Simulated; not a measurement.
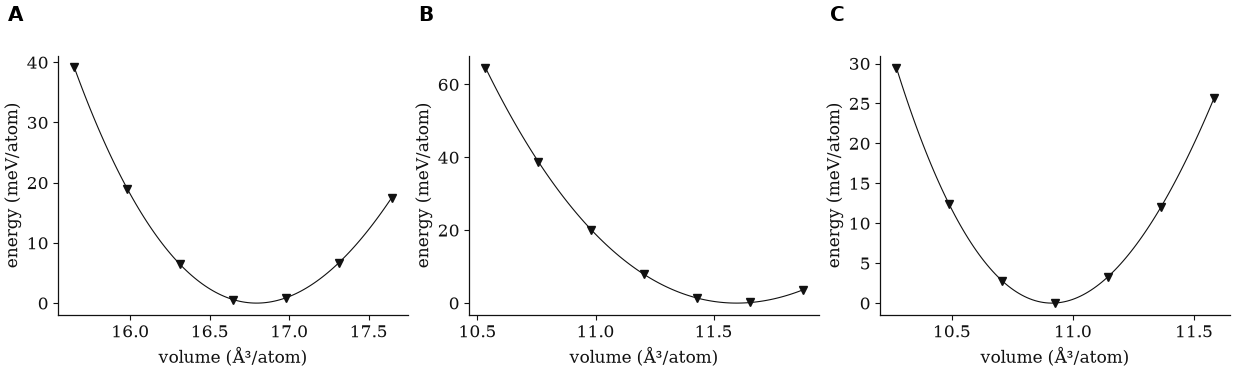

Each panel shows the energy against volume for one of these solids: AlCo, Pm-3m (No. 221); CoSi, P2_13 (No. 198); ZrNi, Cmcm (No. 63).

Calculation: plane-wave DFT, collinear spins; energies at scaled volumes of the given cell, shape and fractions fixed, counted from the fit's minimum, third-order Birch-Murnaghan fit. Level: PBE, collinear spin.

### Which panel belongs to which solid?

A is ZrNi (energy from 0.59 meV/atom to 39.15 meV/atom, V0 16.8 Å³/atom, B0 142 GPa); B is AlCo (energy from 0.15 meV/atom to 64.65 meV/atom, V0 11.6 Å³/atom, B0 179 GPa); C is CoSi (energy from 0.01 meV/atom to 29.49 meV/atom, V0 10.91 Å³/atom, B0 224 GPa).

For CoSi, limits of the calculation: the atomic fractions, and in a volume scan the shape, are frozen while scaling, which makes layered, chain and framework solids too stiff.

For ZrNi, limits of the calculation: the atomic fractions, and in a volume scan the shape, are frozen while scaling, which makes layered, chain and framework solids too stiff.

Run times: 3 timed runs behind this (PBE equation of state; inputs of 2 to 8 atoms) took 26 s to 5 min of wall time each, on 1 to 2 threads of Arm Neoverse V2 or Intel Xeon at 2.3 GHz. The hosts were shared, so the times are rough. The program was a development build.
